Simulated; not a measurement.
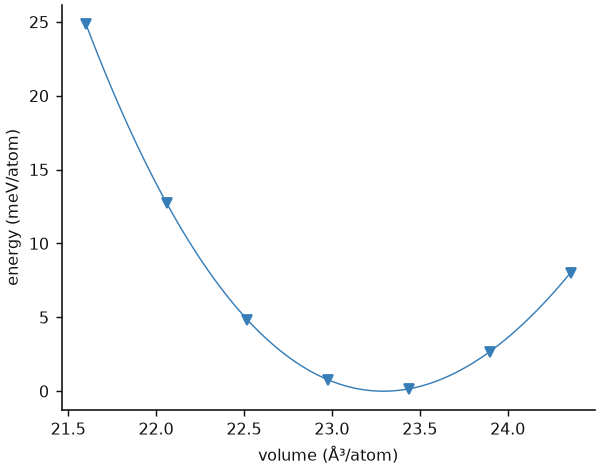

The figure shows the energy against volume for CaS, space group Fm-3m (No. 225).

The given structure:
```xyz
2
Lattice="0.0000 2.8430 2.8430 2.8430 0.0000 2.8430 2.8430 2.8430 0.0000" Properties=species:S:1:pos:R:3 pbc="T T T"
Ca    0.0000    0.0000    0.0000
S     2.8430    2.8430    2.8430
```

Method: plane-wave DFT, no spin polarisation; energies at scaled volumes of the given cell, shape and fractions fixed, counted from the fit's minimum, third-order Birch-Murnaghan fit. Level: PBE.

- k mesh: 8×8×8
- occupations: Fermi–Dirac
- smearing width: 0.05 eV
- potentials: built-in PAW
- wave cutoff: 420 eV
- density cutoff: 1680 eV

This calculation gives: equilibrium volume 23.29 Å³/atom and bulk modulus 57.0 GPa.

Now the level changes from PBE to PBEsol. Predict the effect.

The equilibrium volume falls from 23.29 to 22.34 Å³/atom (−4.1 %) and the bulk modulus rises from 57.0 to 61.6 GPa (+8.1 %).

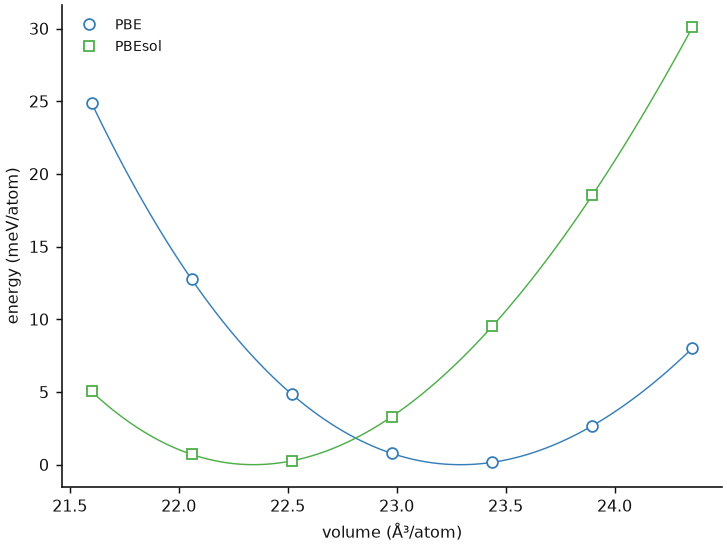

The two results together.

V0 and the bulk modulus come from third-order Birch–Murnaghan fits.

Wall-clock times with 2 atoms in the input: PBE single point (7 runs), 0.76 to 1.1 s each; PBEsol single point (7 runs), 1.1 to 1.6 s each; PBE equation of state, 6.1 s; PBEsol equation of state, 9.5 s. They ran on one thread of Intel Xeon at 2.3 GHz. This isn't a like-for-like benchmark. The hosts were shared, and the program was a development build.
